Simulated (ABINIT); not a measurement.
# Optical-spectrum calculation of Pt (part 2 of 2)

Continued. System: Pt (Im-3m, 1 atom in the cell). Method: Kohn-Sham DFT of a periodic cell, LDA, HGH LDA, no spin polarisation (ABINIT 10.8.3); cutoff 598.65 eV, 16×16×16 k-mesh, Gaussian smearing of 0.136 eV. The structure derives from a Materials Project entry.

Geometry of the input (Å; fractional positions):
```
-1.5665  1.5665  1.5665
1.5665  -1.5665  1.5665
1.5665  1.5665  -1.5665
Pt 0.0000  0.0000  0.0000
```

**The program's output, continued**
```
--- !ResultsGS
iteration_state: {dtset: 1, }
comment   : Summary of ground state results
lattice_vectors:
- [ -2.9602743,   2.9602743,   2.9602743, ]
- [  2.9602743,  -2.9602743,   2.9602743, ]
- [  2.9602743,   2.9602743,  -2.9602743, ]
lattice_lengths: [   5.12735,    5.12735,    5.12735, ]
lattice_angles: [109.471, 109.471, 109.471, ] # degrees, (23, 13, 12)
lattice_volume:   1.0376619E+02
convergence: {deltae: -3.553E-14, res2:  3.220E-15, residm:  7.221E-05, diffor: null, }
etotal    :  -2.63128287E+01
entropy   :   0.00000000E+00
fermie    :   1.45735851E-03
cartesian_stress_tensor: # hartree/bohr^3
- [ -1.63393192E-05,   0.00000000E+00,   0.00000000E+00, ]
- [  0.00000000E+00,  -1.63393192E-05,   0.00000000E+00, ]
- [  0.00000000E+00,   0.00000000E+00,  -1.63393192E-05, ]
pressure_GPa:   4.8072E-01
xred      :
- [  0.0000E+00,   0.0000E+00,   0.0000E+00, Pt]
cartesian_forces: # hartree/bohr
- [ -0.00000000E+00,  -0.00000000E+00,  -0.00000000E+00, ]
force_length_stats: {min:   0.00000000E+00, max:   0.00000000E+00, mean:   0.00000000E+00, }
...

 Integrated electronic density in atomic spheres:
 ------------------------------------------------
 Atom  Sphere_radius  Integrated_density
    1        2.00000          6.63968629
================================================================================

 ----iterations are completed or convergence reached----

 Mean square residual over all n,k,spin=   57.444E-09; max=  72.211E-06
 reduced coordinates (array xred) for    1 atoms
       0.000000000000      0.000000000000      0.000000000000
 rms dE/dt=  0.0000E+00; max dE/dt=  0.0000E+00; dE/dt below (all hartree)
    1       0.000000000000      0.000000000000      0.000000000000

 cartesian coordinates (angstrom) at end:
    1      0.00000000000000     0.00000000000000     0.00000000000000

 cartesian forces (hartree/bohr) at end:
    1     -0.00000000000000    -0.00000000000000    -0.00000000000000
 frms,max,avg= 0.0000000E+00 0.0000000E+00   0.000E+00  0.000E+00  0.000E+00 h/b

 cartesian forces (eV/Angstrom) at end:
    1     -0.00000000000000    -0.00000000000000    -0.00000000000000
 frms,max,avg= 0.0000000E+00 0.0000000E+00   0.000E+00  0.000E+00  0.000E+00 e/A
 length scales=  5.127345499900  5.127345499900  5.127345499900 bohr
              =  2.713274389132  2.713274389132  2.713274389132 angstroms
 Fermi (or HOMO) energy (hartree) =   0.00146   Average Vxc (hartree)=  -0.47824
 Eigenvalues (hartree) for nkpt= 240  k points:
 kpt#   1, nband=  9, wtk=  0.00098, kpt= -0.0156 -0.0156  0.0469 (reduced coord)
  -0.35944   -0.13373   -0.13373   -0.13095   -0.03961   -0.03961    0.71055    0.71109
   0.71109
      occupation numbers for kpt#   1
   2.00000    2.00000    2.00000    2.00000    2.00000    2.00000    0.00000    0.00000
   0.00000
 prteigrs : prtvol=0 or 1, do not print more k-points.

--- !EnergyTerms
iteration_state     : {dtset: 1, }
comment             : Components of total free energy in Hartree
kinetic             :  1.93754496762220E+01
hartree             :  1.96537635309889E+00
xc                  : -4.48051776077613E+00
Ewald energy        : -3.07339208717471E+01
psp_core            :  6.20993780548889E+00
local_psp           : -3.68280476128370E+00
non_local_psp       : -1.49660179176260E+01
internal            : -2.63124974766231E+01
'-kT*entropy'       : -3.31200467208728E-04
total_energy        : -2.63128286770903E+01
total_energy_eV     : -7.16008544356630E+02
band_energy         : -1.20558899336826E+00
...

 Cartesian components of stress tensor (hartree/bohr^3)
  sigma(1 1)= -1.63393192E-05  sigma(3 2)=  0.00000000E+00
  sigma(2 2)= -1.63393192E-05  sigma(3 1)=  0.00000000E+00
  sigma(3 3)= -1.63393192E-05  sigma(2 1)=  0.00000000E+00

-Cartesian components of stress tensor (GPa)         [Pressure=  4.8072E-01 GPa]
- sigma(1 1)= -4.80719368E-01  sigma(3 2)=  0.00000000E+00
- sigma(2 2)= -4.80719368E-01  sigma(3 1)=  0.00000000E+00
- sigma(3 3)= -4.80719368E-01  sigma(2 1)=  0.00000000E+00

================================================================================
== DATASET  2 ==================================================================

--- !DatasetInfo
iteration_state: {dtset: 2, }
dimensions: {natom: 1, nkpt: 240, mband: 21, nsppol: 1, nspinor: 1, nspden: 1, mpw: 531, }
cutoff_energies: {ecut:  22.0, pawecutdg:  -1.0, }
electrons: {nelect:   1.00000000E+01, charge:   0.00000000E+00, occopt:   7.00000000E+00, tsmear:   4.99791000E-03, }
meta: {optdriver: 0, ionmov: 0, optcell: 0, iscf: -3, paral_kgb: 0, }
...

 mkfilename : getden/=0, take file _DEN from output of DATASET   1.

 Exchange-correlation functional for the present dataset will be:
  LDA: Perdew-Wang 92 LSD fit to Ceperley-Alder data - ixc=7
  J.P.Perdew and Y.Wang, PRB 45, 13244 (1992)

 Real(R)+Recip(G) space primitive vectors, cartesian coordinates (Bohr,Bohr^-1):
 R(1)= -2.9602743  2.9602743  2.9602743  G(1)=  0.0000000  0.1689033  0.1689033
 R(2)=  2.9602743 -2.9602743  2.9602743  G(2)=  0.1689033  0.0000000  0.1689033
 R(3)=  2.9602743  2.9602743 -2.9602743  G(3)=  0.1689033  0.1689033  0.0000000
 Unit cell volume ucvol=  1.0376619E+02 bohr^3
 Angles (23,13,12)=  1.09471221E+02  1.09471221E+02  1.09471221E+02 degrees

 getcut: wavevector=  0.0000  0.0000  0.0000  ngfft=  24  24  24
         ecut(hartree)=     22.000   => boxcut(ratio)=   2.21688

 getcut : COMMENT -
  Note that boxcut > 2.2 ; recall that boxcut=Gcut(box)/Gcut(sphere) = 2
  is sufficient for exact treatment of convolution.
  Such a large boxcut is a waste : you could raise ecut
  e.g. ecut=   27.030064 Hartrees makes boxcut=2

--------------------------------------------------------------------------------

================================================================================

--- !BeginCycle
iteration_state: {dtset: 2, }
solver: {iscf: -3, nstep: 120, nline: 4, wfoptalg: 0, }
tolerances: {tolwfr: 1.00E-12, }
...

     iter   Etot(hartree)      deltaE(h)  residm     vres2
 Non-SCF case, kpt    1 ( -0.01563 -0.01563  0.04688), residuals and eigenvalues=
  6.50E-13  7.84E-13  3.35E-13  1.67E-13  1.33E-13  6.90E-14  3.15E-13  9.15E-13
  2.40E-13  7.60E-14  4.01E-13  5.64E-14  8.64E-14  3.00E-13  3.56E-13  5.12E-13
  6.28E-13  6.67E-13  2.00E-11  1.14E-10  4.67E-11
 -3.5944E-01 -1.3373E-01 -1.3373E-01 -1.3095E-01 -3.9608E-02 -3.9608E-02
  7.1055E-01  7.1109E-01  7.1109E-01  9.7295E-01  9.7295E-01  9.7939E-01
  1.0774E+00  1.0774E+00  1.4042E+00  1.4161E+00  1.4161E+00  1.4259E+00
  1.8447E+00  1.8447E+00  1.8450E+00
 prteigrs : prtvol=0 or 1, do not print more k-points.

--- !ResultsGS
iteration_state: {dtset: 2, }
comment   : Summary of ground state results
lattice_vectors:
- [ -2.9602743,   2.9602743,   2.9602743, ]
- [  2.9602743,  -2.9602743,   2.9602743, ]
- [  2.9602743,   2.9602743,  -2.9602743, ]
lattice_lengths: [   5.12735,    5.12735,    5.12735, ]
lattice_angles: [109.471, 109.471, 109.471, ] # degrees, (23, 13, 12)
lattice_volume:   1.0376619E+02
convergence: {deltae:  0.000E+00, res2:  0.000E+00, residm:  9.998E-13, diffor:  0.000E+00, }
etotal    :  -2.63128287E+01
entropy   :   0.00000000E+00
fermie    :   1.45735887E-03
cartesian_stress_tensor: null
pressure_GPa: null
xred      :
- [  0.0000E+00,   0.0000E+00,   0.0000E+00, Pt]
cartesian_forces: null
force_length_stats: {min: null, max: null, mean: null, }
...

 Integrated electronic density in atomic spheres:
 ------------------------------------------------
 Atom  Sphere_radius  Integrated_density
    1        2.00000          6.63968630
================================================================================

 ----iterations are completed or convergence reached----

 Mean square residual over all n,k,spin=   33.735E-14; max=  99.975E-14
 reduced coordinates (array xred) for    1 atoms
       0.000000000000      0.000000000000      0.000000000000

 cartesian coordinates (angstrom) at end:
    1      0.00000000000000     0.00000000000000     0.00000000000000
 length scales=  5.127345499900  5.127345499900  5.127345499900 bohr
              =  2.713274389132  2.713274389132  2.713274389132 angstroms
 Eigenvalues (hartree) for nkpt= 240  k points:
 kpt#   1, nband= 21, wtk=  0.00098, kpt= -0.0156 -0.0156  0.0469 (reduced coord)
  -0.35944   -0.13373   -0.13373   -0.13095   -0.03961   -0.03961    0.71055    0.71109
   0.71109    0.97295    0.97295    0.97939    1.07741    1.07741    1.40418    1.41614
   1.41614    1.42586    1.84473    1.84473    1.84503
      occupation numbers for kpt#   1
   2.00000    2.00000    2.00000    2.00000    2.00000    2.00000    0.00000    0.00000
   0.00000    0.00000    0.00000    0.00000    0.00000    0.00000    0.00000    0.00000
   0.00000    0.00000    0.00000    0.00000    0.00000
 prteigrs : prtvol=0 or 1, do not print more k-points.

--- !EnergyTerms
iteration_state     : {dtset: 2, }
comment             : Components of total free energy in Hartree
kinetic             :  1.93754495539404E+01
hartree             :  1.96537635309889E+00
xc                  : -4.48051776077613E+00
Ewald energy        : -3.07339208717471E+01
psp_core            :  6.20993780548889E+00
local_psp           : -3.68280476128370E+00
non_local_psp       : -1.49660177543110E+01
internal            : -2.63124974355898E+01
'-kT*entropy'       : -3.31200469063631E-04
total_energy        : -2.63128286360588E+01
...

--- !EnergyTermsDC
iteration_state     : {dtset: 2, }
comment             : '"Double-counting" decomposition of free energy'
band_energy         : -1.20558898820491E+00
Ewald energy        : -3.07339208717471E+01
psp_core            :  6.20993780548889E+00
xc_dc               : -5.82925422157793E-01
internal            : -2.63124974766209E+01
'-kT*entropy'       : -3.31200469063631E-04
total_energy_dc     : -2.63128286770899E+01
...

================================================================================
== DATASET  3 ==================================================================

--- !DatasetInfo
iteration_state: {dtset: 3, }
dimensions: {natom: 1, nkpt: 240, mband: 17, nsppol: 1, nspinor: 1, nspden: 1, mpw: 531, }
cutoff_energies: {ecut:  22.0, pawecutdg:  -1.0, }
electrons: {nelect:   1.00000000E+01, charge:   0.00000000E+00, occopt:   7.00000000E+00, tsmear:   4.99791000E-03, }
meta: {optdriver: 8, wfk_task: 7, }
...

 mkfilename : getwfk/=0, take file _WFK from output of DATASET   2.

 Exchange-correlation functional for the present dataset will be:
  LDA: Perdew-Wang 92 LSD fit to Ceperley-Alder data - ixc=7
  J.P.Perdew and Y.Wang, PRB 45, 13244 (1992)

--------------------------------------------------------------------------------

 Computation of velocity matrix elements (DDK)

 Parameters extracted from the Abinit header:
    ecut:     22.0
    nkpt:    8192
    mband:   21
    nsppol:  1
    nspinor: 1
    useylm:  0
    inclvkb: 2
    bmin: 1, bmax: 21
    Computing diagonal and off-diagonal matrix elements
    Between band index bmin: 1, bmax: 21

== END DATASET(S) ==============================================================
================================================================================

 -outvars: echo values of variables after computation  --------
            acell      5.1273454999E+00  5.1273454999E+00  5.1273454999E+00 Bohr
           etotal1    -2.6312828677E+01
           etotal2    -2.6312828677E+01
           etotal3     0.0000000000E+00
            fcart1    -0.0000000000E+00 -0.0000000000E+00 -0.0000000000E+00
            fcart3     0.0000000000E+00  0.0000000000E+00  0.0000000000E+00
            rprim     -5.7735026920E-01  5.7735026920E-01  5.7735026920E-01
                       5.7735026920E-01 -5.7735026920E-01  5.7735026920E-01
                       5.7735026920E-01  5.7735026920E-01 -5.7735026920E-01
           strten1    -1.6339319224E-05 -1.6339319224E-05 -1.6339319224E-05
                       0.0000000000E+00  0.0000000000E+00  0.0000000000E+00
           strten3     0.0000000000E+00  0.0000000000E+00  0.0000000000E+00
                       0.0000000000E+00  0.0000000000E+00  0.0000000000E+00
 Calculation completed.
```

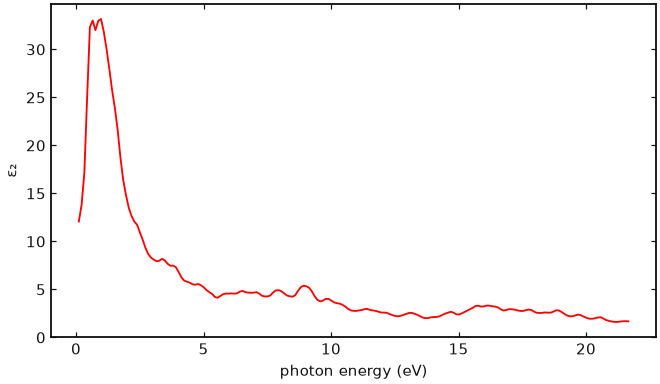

*Imaginary part of the dielectric function (first component that the program prints).*

The highest peak, 33.2, lies at 0.98 eV.

**Results in brief**

| quantity | value |
| --- | --- |
| outcome | converged |
| space group (tolerance 0.01 Å) | Im-3m (229) |
| electrons treated | 10 |
| free energy | −716.0085 eV |
| Fermi energy | 0.040 eV |
| pressure | 0.48 GPa |
| largest force (length of the vector) | under 0.001 eV/Å |
| hardware | 1 thread of Intel Xeon (Granite Rapids), 32 GiB of memory available, shared host |

Points of doubt noted for this run: no intraband term. Spin–orbit coupling is left out, which matters for Pt.
